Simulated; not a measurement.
Input

```
crystal:
  lattice:
    - [5.0894359798, 0.0, 0.0]
    - [0.0, -5.0894359798, 0.0]
    - [0.0, 0.0, -5.0894359798]
  atoms:
    - { symbol: Zr, position: [0.0, 0.0, 0.0] }
    - { symbol: Zr, position: [0.5, 0.5, 0.0] }
    - { symbol: Zr, position: [0.5, 0.0, 0.5] }
    - { symbol: Zr, position: [0.0, 0.5, 0.5] }
    - { symbol: O, position: [0.25, 0.25, 0.25] }
    - { symbol: O, position: [0.75, 0.75, 0.25] }
    - { symbol: O, position: [0.75, 0.25, 0.75] }
    - { symbol: O, position: [0.25, 0.75, 0.75] }
    - { symbol: O, position: [0.75, 0.75, 0.75] }
    - { symbol: O, position: [0.25, 0.25, 0.75] }
    - { symbol: O, position: [0.25, 0.75, 0.25] }
    - { symbol: O, position: [0.75, 0.25, 0.25] }
basis:
  ecutwfc: 500
kpoints:
  mp_grid: { grid: [6, 6, 6] }
hamiltonian:
  xc: r2scan
scf:
  occupations: { method: gaussian, width: 0.05 }
output:
  forces: true
  stress: true
  eigenvalues: true
  write_density: true
  write_potential: true
  elf: true
  volumetric_format: npy
```

Run with:

```sh
dft run input.yaml --threads 1 --pin off --max-ram 2560MiB --backend cpu --events-out ev --progress --plain --runs-dir out
```

Below, planes, directions and counts refer to the conventional cell (a = 5.09 Å, b = 5.09 Å, c = 5.09 Å, α = 90.00°, β = 90.00°, γ = 90.00°).

Space group Fm-3m.

These are results of an electronic-structure code, DFT r2SCAN, scalar-relativistic, plane waves, PAW, not measurements.

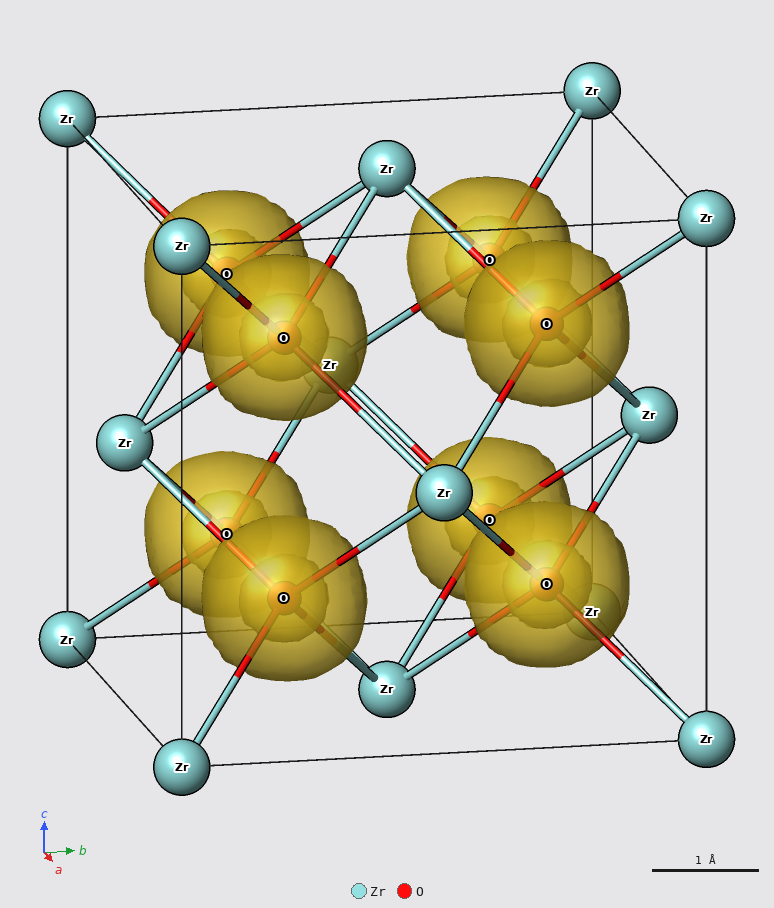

ZrO2. Isosurface of the ELF at 0.75 (yellow), seen slightly off an axis. Only the valence region is drawn (cores and ρ < 0.01 e/Å³ removed). Sticks mark near contacts.

In a PAW calculation such maps are meaningful between the atoms, not at the nuclei.

### Identify the bonds, lone pairs and shells in this picture.

The surface consists of eight regions wrapped around O (the valence shell of each), counted in one cell of 12 atoms. Regions shared between cells count once.

Values along some short contacts:
Zr–O (2.20 Å): the ELF peaks at about 0.85 in the valence shell of O, 0.6 Å from its nucleus, and drops to about 0.20 between the two atoms (no localised pair shows between them).

### Metal or insulator at this level of theory?

It is gapped, with a Kohn–Sham gap of 3.9 eV on the k-point mesh, an upper bound to the gap of this method.
